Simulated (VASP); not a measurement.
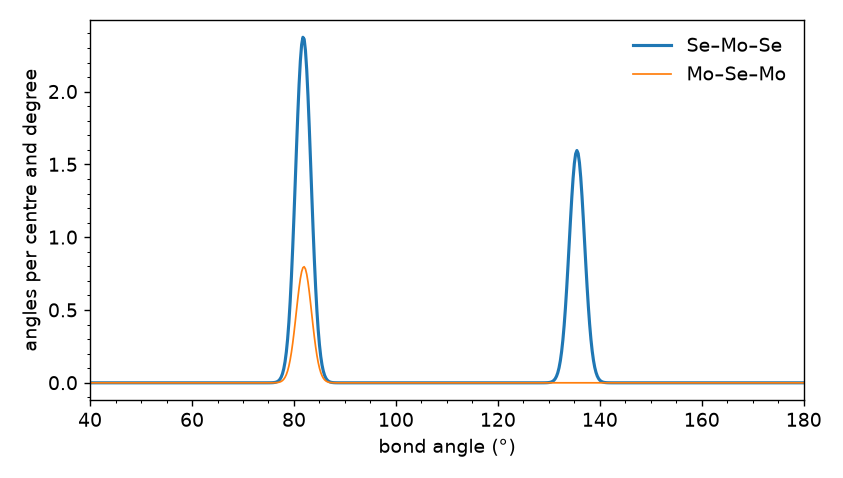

Bond-angle distributions computed from the structure of MoSe2; each angle is a Gaussian of σ = 1.5°. Bonds counted: Mo–Se up to 3.24 Å. Basis of the simulation: a cell listed in the Materials Project, as set up for an electronic-structure calculation.

Where do the angles cluster?

Answer. Se–Mo–Se: 82° (9 per centre); 136° (6 per centre)
Mo–Se–Mo: 82° (3 per centre)

What coordination geometry do the angles point to, counting the bonds named above alone?

Answer. Mo has 6 Se neighbours in a trigonal prismatic arrangement.

The structure has space group P-6m2 (No. 187); other forms of this composition would give other results.

Time and hardware: the PBE single point behind this (3 atoms in its input) took 4.7 min on one MPI rank of Intel Xeon Platinum 8375C (Ice Lake). Launch command: `mpirun -np 1 vasp_std > vasp.out`. The host was shared with other jobs.
